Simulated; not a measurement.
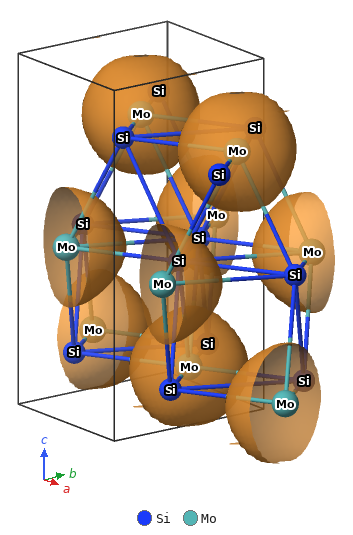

Figure 1: Si2Mo. Isosurface of the valence charge density (pseudo) at 0.5 e/Å³ (orange), seen slightly off an axis. Sticks mark near contacts.

Space group P6₂22; a cell that goes back to a database of computed crystals (as listed there, or changed since), not necessarily the ambient phase; computed without spin polarisation.

Theory: DFT PBEsol, scalar-relativistic, plane waves, PAW.

Core electrons are frozen (PAW), and the valence fields are smoothed inside the atomic spheres.

The calculation's input:

```
crystal:
  lattice:
    - [4.5854715599, 0.0, 0.0]
    - [-2.29273578, 3.9711348592, 0.0]
    - [0.0, 0.0, 6.5797601]
  atoms:
    - { symbol: Si, position: [0.16387298, 0.83612702, 0.83333333] }
    - { symbol: Si, position: [0.32774596, 0.16387298, 0.16666667] }
    - { symbol: Si, position: [0.83612702, 0.67225404, 0.5] }
    - { symbol: Si, position: [0.83612702, 0.16387298, 0.83333333] }
    - { symbol: Si, position: [0.67225404, 0.83612702, 0.16666667] }
    - { symbol: Si, position: [0.16387298, 0.32774596, 0.5] }
    - { symbol: Mo, position: [0.5, 0.0, 0.5] }
    - { symbol: Mo, position: [0.0, 0.5, 0.16666667] }
    - { symbol: Mo, position: [0.5, 0.5, 0.83333333] }
basis:
  ecutwfc: 420
kpoints:
  mp_grid: { grid: [12, 12, 6] }
hamiltonian:
  xc: pbesol
scf:
  occupations: { method: gaussian, width: 0.1 }
output:
  forces: true
  stress: true
  eigenvalues: true
  write_density: true
  write_potential: true
  elf: true
  volumetric_format: npy
relax:
  adjacent_minimum: "off"
  f_tol: 0.005
  max_steps: 80
  cell: { stress_tol: 0.05 }
```

Command:

```sh
dft run input.yaml --threads 2 --pin off --max-ram 5120MiB --backend cpu --events-out ev --progress --plain --runs-dir out
```

Below, planes, directions and counts refer to the conventional cell (a = 4.57 Å, b = 4.57 Å, c = 6.57 Å, α = 90.00°, β = 90.00°, γ = 120.00°).

The fields are those of the run's last geometry, not of the input's.

Which contacts does the surface bridge?

At this value the density breaks into separate islands; it holds about 50 % of the electrons treated as valence (semicore included). It bridges none of the near contacts. It is pinched off along the sampled Si–Si (2.55 Å), Si–Mo (2.56 Å), Si–Si (2.60 Å) and Si–Mo (2.63 Å) contacts. On the grid the lowest density along these lines, outside the cores, is 0.37 e/Å³ (Si–Si, 2.55 Å), 0.42 e/Å³ (Si–Mo, 2.56 Å), 0.34 e/Å³ (Si–Si, 2.60 Å) and 0.39 e/Å³ (Si–Mo, 2.63 Å).

Run time: a run of the PBEsol cell relaxation behind this (9 atoms in its input) took 66 s of wall time on 2 threads of Intel Xeon Platinum 8375C (Ice Lake), with a peak memory of 0.62 GiB. The host was shared with other jobs. The program was a development build.
